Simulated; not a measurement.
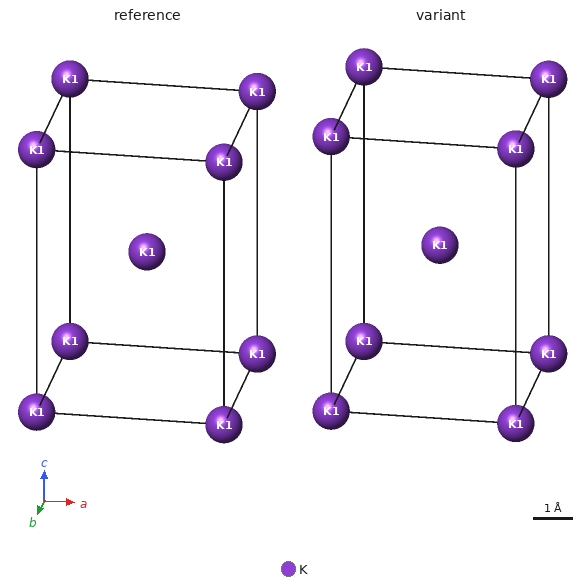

Left: a symmetric starting cell of K (made from another compound by putting K in place of Cs). Right: the same structure after one change, at the same scale. Style: ball-and-stick. Shown: the conventional cell (2 times the calculation's cell), from a free direction. Lengths and directions refer to the drawn axes.

These are results of DFT PBE, scalar-relativistic, plane waves, PAW, not measurements. Settings: plane-wave cutoff 420 eV; k-point mesh 12 × 12 × 12; occupations gaussian; smearing width 0.1 eV; no spin polarisation.

What distinguishes the right structure from the left one?

Answer. The cell is strained by +4.6 % along c and −1.4 % across it (volume +1.7 %), the atoms keeping their fractional coordinates. No relaxation follows. The starting cell wasn't computed here and needn't be at equilibrium, so the pressure needn't be due to the change alone.

How do the computed properties respond?

Answer. The pressure is −0.5 GPa (not all of it need come from the change, since the unchanged cell can be under pressure at this level too). All forces vanish by symmetry. The space group stays I4/mmm (No. 139).

Time and hardware: the PBE single point behind this took 5.3 s on one thread (processor not recorded). Launch command: `dft run input.yaml --threads 1 --pin off --max-ram 1331MiB --backend cpu --events-out ev --progress --plain --runs-dir out`. The program was a development build.
